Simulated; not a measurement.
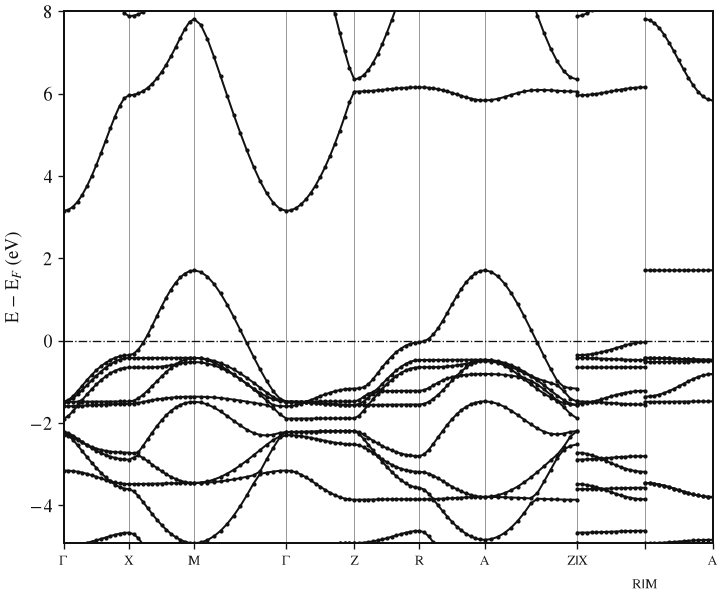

Band structure. Energies are counted from the Fermi level.

Question: Which of these calculations gave it?
A. Co, space group P-3m1 (No. 164), 2 atoms in the cell (a = 2.487 Å, c = 4.063 Å (hexagonal axes)); BLYP
B. CuF$_{2}$, space group P4/mmm, 3 atoms in the cell (a = 3.747 Å, c = 3.607 Å (tetragonal axes)); LDA
C. fluorite-type CdF$_{2}$, space group Fm-3m, 3 atoms in the primitive cell (cubic a = 5.388 Å); PBE

Answer: B. A metal: 1 band crosses the Fermi level along this path. At M the nearest levels lie 0.42 eV below and 1.71 eV above the Fermi level. A primitive tetragonal lattice: the path Γ–X–M–Γ–Z–R–A–Z|X–R|M–A runs through the special points of its Brillouin zone.

LDA, built-in PAW, no spin polarisation, no spin-orbit coupling, 7×7×7 k mesh, 420 eV cutoff, Fermi-Dirac smearing of 0.05 eV.

An odd number of electrons without spin polarisation forces a metal; a magnetic or distorted state may lie lower. The run has no spin polarisation, though such a crystal can be magnetic. Semilocal functionals often make such compounds metallic where correlation or magnetic order opens a gap, which also shifts bond lengths. The PAW data sets were made with another functional. The k mesh is thin for a metal, so its Fermi level is uncertain. The cell is at −7 GPa in this functional. The cell comes from a database of computed structures, and whether it is the stable form of this composition wasn't checked.

Wall-clock times: PBE band structure (3 atoms), 2.3 s on 2 threads of Arm Neoverse V2; LDA band structure (3 atoms), 3.7 s on 2 threads of AMD EPYC 7R43 (Zen 3); BLYP band structure (2 atoms), 15 s on 2 threads of Intel Xeon at 2.5 GHz (Skylake/Cascade Lake). Launch command: `dft run input.yaml --threads 2 --pin off --max-ram 5632MiB --backend cpu --events-out ev --progress --plain --runs-dir out`. This isn't a like-for-like benchmark. The hosts were shared, and the program was a development build.
